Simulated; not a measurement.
# Run report: Si$_{15}$S, geometry relaxation (part 1 of 2)

Si$_{15}$S (defect cell, 16 atoms in the cell), computed with DFT PBE, scalar-relativistic, plane waves, PAW, no spin polarisation.

The structure derives from an entry of the Crystallography Open Database. Figures and captions count atoms from 1; the log counts them from 0 in places.

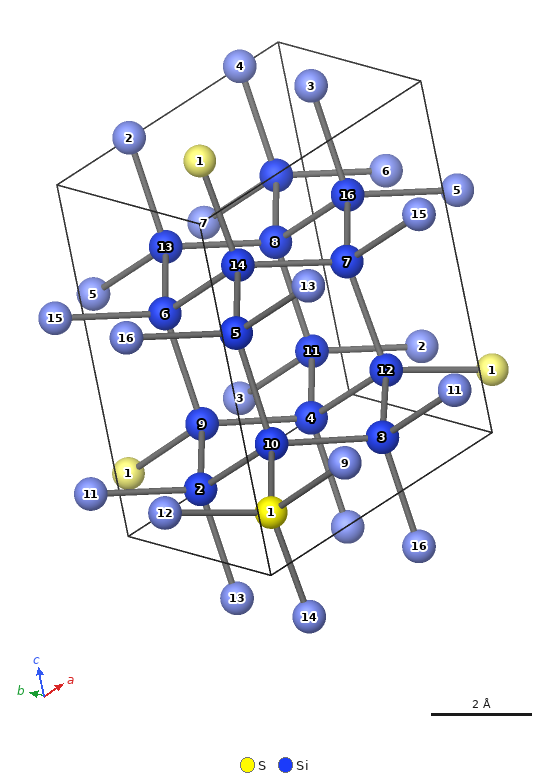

The starting structure (ball-and-stick view of the cell of the calculation, seen slightly off an axis; neighbours outside the cell are drawn fainter; atoms are numbered from 1 in the order of the input). Near neighbours in the crystal (not all of them lie inside the picture): S has 4 Si at 2.31 to 2.41 Å; Si has 4 Si at 2.31 to 2.47 Å; Si has 1 S at 2.31 to 2.41 Å and 3 Si at 2.31 to 2.47 Å.

Results in brief:

```tsv
quantity	value
outcome	converged
electrons treated	66
free energy	−10437.3298 eV
Fermi energy	6.735 eV
gap on the k-point mesh	0.07 eV
final volume	327.28 Å³
largest force (length of the vector) at the end	0.025 eV/Å
hardware	2 threads of Arm Neoverse V1, 112 GiB of memory available, shared host
wall time	23 s (CPU time 45 s)
peak memory	0.63 GiB
```

Remarks:

The k-point mesh is coarse for a cell of this size, so the results may not be converged.

The input:
```yaml
crystal:
  lattice:
    - [0.0, 5.46967665, -5.46967665]
    - [5.46967665, 5.46967665, 0.0]
    - [5.46967665, 0.0, -5.46967665]
  atoms:
    - { symbol: S, position: [0.1216132337, 0.1293098509, 0.1152628515] }
    - { symbol: Si, position: [0.125, 0.625, 0.125] }
    - { symbol: Si, position: [0.625, 0.125, 0.125] }
    - { symbol: Si, position: [0.625, 0.625, 0.125] }
    - { symbol: Si, position: [0.125, 0.125, 0.625] }
    - { symbol: Si, position: [0.125, 0.625, 0.625] }
    - { symbol: Si, position: [0.625, 0.125, 0.625] }
    - { symbol: Si, position: [0.625, 0.625, 0.625] }
    - { symbol: Si, position: [0.2514516996, 0.7492416251, 0.2458078258] }
    - { symbol: Si, position: [0.2467398957, 0.2549231121, 0.245741853] }
    - { symbol: Si, position: [0.75, 0.75, 0.25] }
    - { symbol: Si, position: [0.755826401, 0.2385064675, 0.2505863348] }
    - { symbol: Si, position: [0.25, 0.75, 0.75] }
    - { symbol: Si, position: [0.2588309469, 0.25811755, 0.7489961714] }
    - { symbol: Si, position: [0.75, 0.75, 0.75] }
    - { symbol: Si, position: [0.75, 0.25, 0.75] }
  host:
    lattice:
      - [0.0, 2.734838325, 2.734838325]
      - [2.734838325, 0.0, 2.734838325]
      - [2.734838325, 2.734838325, 0.0]
    atoms:
      - { symbol: Si, position: [0.75, 0.75, 0.75] }
      - { symbol: Si, position: [0.5, 0.5, 0.5] }
basis:
  ecutwfc: 420
  xc_grid: 2
kpoints:
  mp_grid: { grid: [2, 2, 2], shift: [0.0, 0.0, 0.0] }
hamiltonian:
  xc: pbe
scf:
  occupations: { method: gaussian, width: 0.01 }
output:
  forces: true
  stress: false
  eigenvalues: true
  charged_corrections:
    defect_position: [0.125, 0.125, 0.125]
    epsilon: [[12.9813, 0.0, 0.0], [0.0, 12.9813, 0.0], [0.0, 0.0, 12.9813]]
  write_density: true
  write_potential: true
  elf: true
  volumetric_format: npy
relax:
  adjacent_minimum: "off"
  f_tol: 0.025
  max_steps: 45
```

Command:
```bash
dft run input.yaml --threads 2 --pin off --max-ram 5120MiB --backend cpu --events-out ev --progress --plain --runs-dir out
```

What the program printed:
```
Engine: dft, aarch64-unknown-linux-gnu
Pseudopotentials: kind: paw
Pseudopotential: S, paw, valence charge 6, recommended cutoff 420 eV (normal), S.paw
Pseudopotential: Si, paw, valence charge 4, recommended cutoff 420 eV (normal), Si.paw
Functional definition: PBE
  parameter kappa = 0.804
  parameter beta = 0.06672455060314922
  exchange = pbe_x(kappa = kappa, mu = beta*pi^2/3)
  correlation = pbe_c(beta = beta)
Crystal: 16 atoms, lattice volume = 327.277 Å³
Basis set: ecut = 420 eV, 6375 PW (Γ), exchange–correlation on 108×108×108 points (8 copies of the dense FFT grid, shifted against one another)
Bands: 49, of which v1, the nominal top of the filled ones, is band 33 counted from 1 (32 counted from 0)
Symmetry: 1 space group operations
Space group: P1 (ITA 1), of the structure as read, at distance tolerance 6.9e-5 Å
k-points: 8
Non-local potential: S, projectors of the file, l = 0: 2, l = 1: 2, l = 2: 2
Non-local potential: Si, projectors of the file, l = 0: 2, l = 1: 2, l = 2: 2
PAW form: soft (Blöchl's): semilocal exchange-correlation on the pseudo side does not see the compensation charge
PAW one-centre angular grid: S, 110 points (default); XC on 64 Gauss nodes
PAW one-centre angular grid: Si, 110 points (default); XC on 64 Gauss nodes
Initial density: superposition of atomic densities (neutral atoms: chi_scale 0, normalization atom), corrected by the library's trained network
Initial wavefunctions: pseudopotential atomic-orbital guess
Functional: x = pbe(κ = 0.804, μ = 0.2195149727645171), c = pbe(β = 0.06672455060314922)
SCF iter   1: F=—  HF=-10437.010937 eV  |F-HF|=—  |Δ(HF+E_count)|=         —  Δρ=3.37e-3  dr2=1.14e-1  ethr=1.77e-3  ⟨swp⟩=8.4  Hψ=2111  notcnv=0  defer=27
preconditioner: auto → Kerker (q_TF=auto, 2.089 Å⁻¹)  [metal: Δε(μ)=0.003 eV  Ē_g=8.026 eV  σ=0.010 eV  W_gap=0.16  n_scr=58 (ndim 8)  ℏωp=16.7 eV  f_vac=0.000  D(μ)=27.66/eV (n_scr^D=330)]
SCF iter   2: F=—  HF=-10436.994741 eV  |F-HF|=—  |Δ(HF+E_count)|=   1.62e-2  Δρ=1.98e-3  dr2=3.78e-2  ethr=1.72e-4  ⟨swp⟩=1.6  Hψ=466  notcnv=0  defer=63
preconditioner: auto → Resta (q_TF=auto, 2.089 Å⁻¹)  ε∞=5.3  [insulator: Δε(μ)=0.021 eV  Ē_g=8.024 eV  σ=0.010 eV  W_gap=0.85  n_scr=58 (ndim 8)  ℏωp=16.7 eV  f_vac=0.000  D(μ)=9.97/eV (n_scr^D=64)  ε∞_Penn≈5.3]
SCF iter   3: F=—  HF=-10436.987348 eV  |F-HF|=—  |Δ(HF+E_count)|=   7.39e-3  Δρ=7.08e-4  dr2=5.50e-3  ethr=5.72e-5  ⟨swp⟩=3.1  Hψ=551  notcnv=0  defer=73
SCF iter   4: F=—  HF=-10436.986521 eV  |F-HF|=—  |Δ(HF+E_count)|=   8.27e-4  Δρ=2.37e-4  dr2=3.72e-4  ethr=8.33e-6  ⟨swp⟩=2.1  Hψ=563  notcnv=0  defer=76
SCF iter   5: F=—  HF=-10436.986608 eV  |F-HF|=—  |Δ(HF+E_count)|=   8.65e-5  Δρ=7.15e-5  dr2=3.18e-5  ethr=5.64e-7  ⟨swp⟩=2.1  Hψ=566  notcnv=0  defer=76
SCF iter   6: F=-10436.986622 eV  HF=-10436.986623 eV  |F-HF|=5.84e-7  |Δ(HF+E_count)|=   1.50e-5  Δρ=2.50e-5  dr2=4.25e-6  ethr=2.37e-8  ⟨swp⟩=23.6  Hψ=4091  notcnv=0
SCF 1 converged in 6 iterations: F = -10436.986622 eV  dr2 = 4.25e-6
  Residual-converged pass: ⟨swp⟩=1.0  Hψ=424  notcnv=0  max |occ|·‖R‖ = 6.9e-9 eV (tolerance 1.0e-8 eV)  dr2=4.25e-6  dr2_onsite=5.68e-8  max |Δocc| = 1.5e-12
  greatest PAW one-centre occupation: 0.870 electrons in one spin orbital (limit 2), on the S atom at site 0 (counted from 0), in its partial waves of l = 0
relax step   1: F+E_penalty+E_count = -10436.98662227 eV  Δ(F+E_penalty+E_count) = +0.000e0 eV  max|allowed force component| = 1.090e0 eV/Å  Δτ_max = 0.0000 Å  (6 SCF iters, dr2 threshold 1.56e-5 eV, accepted)
Initial density: handed on by an earlier stage of this run
Initial wavefunctions: those handed on with the density
iter 1 solved again at ethr=1.71e-4 eV; its pass at ethr=3.10e-3 eV (dr2=1.13e-1 eV) is discarded
SCF iter   1: F=—  HF=-10437.298320 eV  |F-HF|=—  |Δ(HF+E_count)|=         —  Δρ=3.88e-3  dr2=1.17e-1  ethr=1.71e-4  ⟨swp⟩=1.8  Hψ=1354  notcnv=0  defer=76
preconditioner: auto → Resta (q_TF=auto, 2.089 Å⁻¹)  ε∞=5.3  [insulator: Δε(μ)=0.080 eV  Ē_g=8.026 eV  σ=0.010 eV  W_gap=1.00  n_scr=58 (ndim 8)  ℏωp=16.7 eV  f_vac=0.000  D(μ)=0.00/eV (n_scr^D=0)  ε∞_Penn≈5.3]
SCF iter   2: F=—  HF=-10437.274146 eV  |F-HF|=—  |Δ(HF+E_count)|=   2.42e-2  Δρ=1.99e-3  dr2=2.32e-2  ethr=1.71e-4  ⟨swp⟩=2.0  Hψ=505  notcnv=0  defer=76
SCF iter   3: F=—  HF=-10437.270266 eV  |F-HF|=—  |Δ(HF+E_count)|=   3.88e-3  Δρ=6.50e-4  dr2=2.50e-3  ethr=3.51e-5  ⟨swp⟩=3.8  Hψ=680  notcnv=0  defer=76
SCF iter   4: F=—  HF=-10437.270366 eV  |F-HF|=—  |Δ(HF+E_count)|=   1.00e-4  Δρ=4.06e-4  dr2=1.78e-3  ethr=3.79e-6  ⟨swp⟩=2.2  Hψ=546  notcnv=0  defer=76
SCF iter   5: F=—  HF=-10437.270183 eV  |F-HF|=—  |Δ(HF+E_count)|=   1.83e-4  Δρ=1.52e-4  dr2=2.39e-4  ethr=2.69e-6  ⟨swp⟩=1.2  Hψ=318  notcnv=0  defer=76
SCF iter   6: F=-10437.270161 eV  HF=-10437.270169 eV  |F-HF|=8.24e-6  |Δ(HF+E_count)|=   1.40e-5  Δρ=4.19e-5  dr2=1.62e-5  ethr=1.13e-7  ⟨swp⟩=20.5  Hψ=4233  notcnv=0
SCF 2 converged in 6 iterations: F = -10437.270161 eV  dr2 = 1.62e-5
  greatest PAW one-centre occupation: 0.869 electrons in one spin orbital (limit 2), on the S atom at site 0 (counted from 0), in its partial waves of l = 0
relax step   2: F+E_penalty+E_count = -10437.27016101 eV  Δ(F+E_penalty+E_count) = -2.835e-1 eV  max|allowed force component| = 4.324e-1 eV/Å  Δτ_max = 0.0880 Å  (6 SCF iters, dr2 threshold 7.43e-5 eV, accepted)
SCF iter   1: F=—  HF=-10437.338668 eV  |F-HF|=—  |Δ(HF+E_count)|=         —  Δρ=2.77e-3  dr2=4.65e-2  ethr=1.18e-3  ⟨swp⟩=3.6  Hψ=918  notcnv=0  defer=76
preconditioner: auto → Resta (q_TF=auto, 2.089 Å⁻¹)  ε∞=5.3  [insulator: Δε(μ)=0.115 eV  Ē_g=8.019 eV  σ=0.010 eV  W_gap=1.00  n_scr=58 (ndim 8)  ℏωp=16.7 eV  f_vac=0.000  D(μ)=0.00/eV (n_scr^D=0)  ε∞_Penn≈5.3]
SCF iter   2: F=—  HF=-10437.329864 eV  |F-HF|=—  |Δ(HF+E_count)|=   8.80e-3  Δρ=1.47e-3  dr2=9.40e-3  ethr=7.04e-5  ⟨swp⟩=2.4  Hψ=512  notcnv=0  defer=76
SCF iter   3: F=—  HF=-10437.328339 eV  |F-HF|=—  |Δ(HF+E_count)|=   1.53e-3  Δρ=3.18e-4  dr2=5.69e-4  ethr=1.42e-5  ⟨swp⟩=3.0  Hψ=567  notcnv=0  defer=76
SCF iter   4: F=—  HF=-10437.328352 eV  |F-HF|=—  |Δ(HF+E_count)|=   1.36e-5  Δρ=1.18e-4  dr2=6.47e-5  ethr=8.63e-7  ⟨swp⟩=2.0  Hψ=496  notcnv=0  defer=76
SCF iter   5: F=-10437.328365 eV  HF=-10437.328361 eV  |F-HF|=3.58e-6  |Δ(HF+E_count)|=   9.13e-6  Δρ=3.15e-5  dr2=4.34e-6  ethr=1.77e-8  ⟨swp⟩=21.8  Hψ=4296  notcnv=0
SCF 3 converged in 5 iterations: F = -10437.328365 eV  dr2 = 4.34e-6
relax step   3: F+E_penalty+E_count = -10437.32836501 eV  Δ(F+E_penalty+E_count) = -5.820e-2 eV  max|allowed force component| = 4.224e-2 eV/Å  Δτ_max = 0.0838 Å  (5 SCF iters, dr2 threshold 1.17e-5 eV, accepted)
SCF iter   1: F=—  HF=-10437.329996 eV  |F-HF|=—  |Δ(HF+E_count)|=         —  Δρ=7.50e-4  dr2=1.57e-3  ethr=5.30e-5  ⟨swp⟩=3.0  Hψ=919  notcnv=0  defer=76
preconditioner: auto → Resta (q_TF=auto, 2.089 Å⁻¹)  ε∞=5.3  [insulator: Δε(μ)=0.067 eV  Ē_g=8.010 eV  σ=0.010 eV  W_gap=1.00  n_scr=58 (ndim 8)  ℏωp=16.7 eV  f_vac=0.000  D(μ)=0.00/eV (n_scr^D=0)  ε∞_Penn≈5.3]
SCF iter   2: F=—  HF=-10437.329853 eV  |F-HF|=—  |Δ(HF+E_count)|=   1.43e-4  Δρ=4.18e-4  dr2=3.99e-4  ethr=2.38e-6  ⟨swp⟩=1.8  Hψ=462  notcnv=0  defer=76
SCF iter   3: F=—  HF=-10437.329832 eV  |F-HF|=—  |Δ(HF+E_count)|=   2.13e-5  Δρ=5.83e-5  dr2=1.41e-5  ethr=6.04e-7  ⟨swp⟩=2.0  Hψ=534  notcnv=0  defer=76
SCF iter   4: F=—  HF=-10437.329762 eV  |F-HF|=—  |Δ(HF+E_count)|=   6.99e-5  Δρ=1.38e-5  dr2=7.77e-7  ethr=2.14e-8  ⟨swp⟩=2.0  Hψ=580  notcnv=0  defer=76
SCF iter   5: F=-10437.329762 eV  HF=-10437.329762 eV  |F-HF|=3.69e-8  |Δ(HF+E_count)|=   1.63e-7  Δρ=4.29e-6  dr2=7.44e-8  ethr=1.52e-10  ⟨swp⟩=18.1  Hψ=3188  notcnv=0
SCF 4 converged in 5 iterations: F = -10437.329762 eV  dr2 = 7.44e-8
relax step   4: F+E_penalty+E_count = -10437.32976202 eV  Δ(F+E_penalty+E_count) = -1.397e-3 eV  max|allowed force component| = 2.091e-2 eV/Å  Δτ_max = 0.0219 Å  (5 SCF iters, accepted)
```

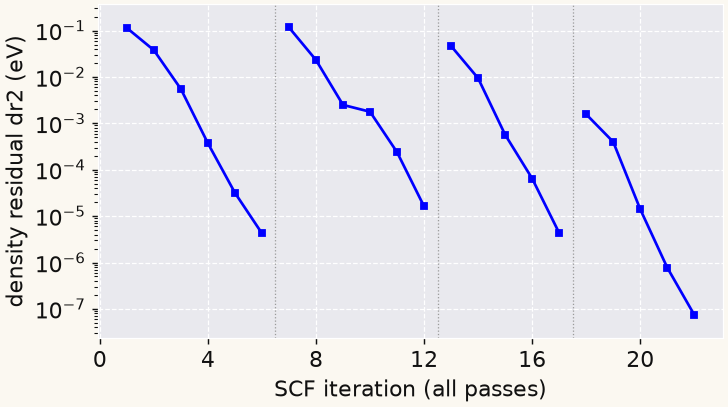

Convergence of the self-consistent field: density residual dr2 against the SCF iteration. The dotted lines part the SCF passes of the relaxation: geometry steps, rejected trials and re-solves on a re-selected basis. The passes take 6, 6, 5 and 5 iterations.

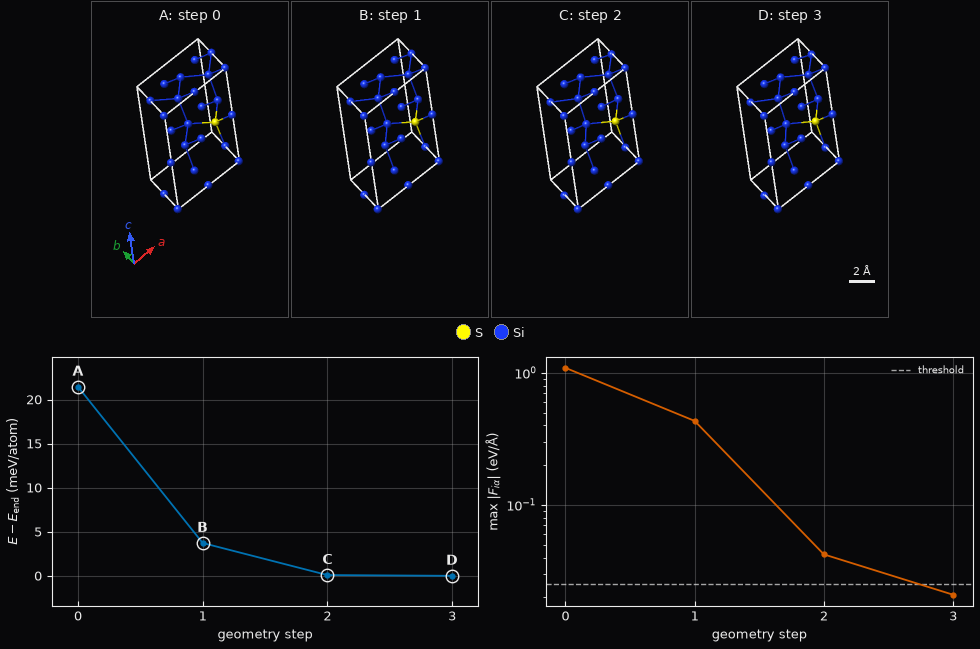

Frames of the relaxation (ball-and-stick view of the cell of the calculation (origin shifted), seen slightly off an axis) above the curves, on which the letters mark them (the first geometry is step 0 here and step 1 in the log).

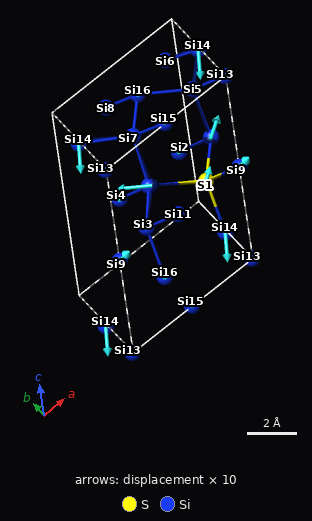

Start (faint) and end (solid) with the displacements as teal arrows, magnified 10 times (ball-and-stick view of the cell of the calculation (origin shifted), seen slightly off an axis). The largest moves, 0.15 Å, are those of Si12 and Si14. By element the largest moves are Si 0.15 Å, S 0.07 Å. The cell doesn't change. Among the contacts that change: S1–Si12 2.312 → 2.472 Å, S1–Si14 2.318 → 2.468 Å, Si5–Si14 2.470 → 2.343 Å, Si4–Si12 2.441 → 2.343 Å. Among the angles that change: Si12–Si7–Si14 110.8° → 104.3°, S1–Si12–Si7 112.6° → 107.0°, Si9–Si4–Si12 109.7° → 104.3°. The energy falls by 21.4 meV per atom in 3 geometry steps. The largest force component goes from 1.1 to 0.021 eV/Å. (Atoms are counted from 1 in the order of the input.)

```
SCF converged after 5 iterations
Free energy (F): -10437.329762 eV
Harris-Foulkes:  -10437.329762 eV  (|F-HF|=3.69e-8)
Internal energy: -10437.329762 eV  (E = F + TS)
E sigma→0 (E₀):  -10437.329762 eV
Fermi energy:    6.734973 eV
--- Per-component energies (eV) ---
  E_band       = 57.550459
  E_kinetic    = 709.855535
  E_local      = -564.886614  (includes V_loc(G=0)·N_el)
  E_nonlocal   = 416.032376
  E_hartree    = 162.096932
  E_xc         = -922.704480
  E_vxc        = -785.726811  (∫ρ·V_xc dr)
  E_paw        = -8291.706522  (= ΣΔE_a)
  E_vpaw       = -41.918893  (= ΣTr[D̂ρ^β])
  E_aug_tail   = 0.000094  (compensation charges beyond the density's cutoff)
  E_ewald      = -1946.017082
  E_smearing   = -0.000000  (= −TS)
  E_closure    = 0.000000  (closes the sum)
  Σ components = -10437.329762   (vs F -10437.329762, Δ=0.00e0)
```
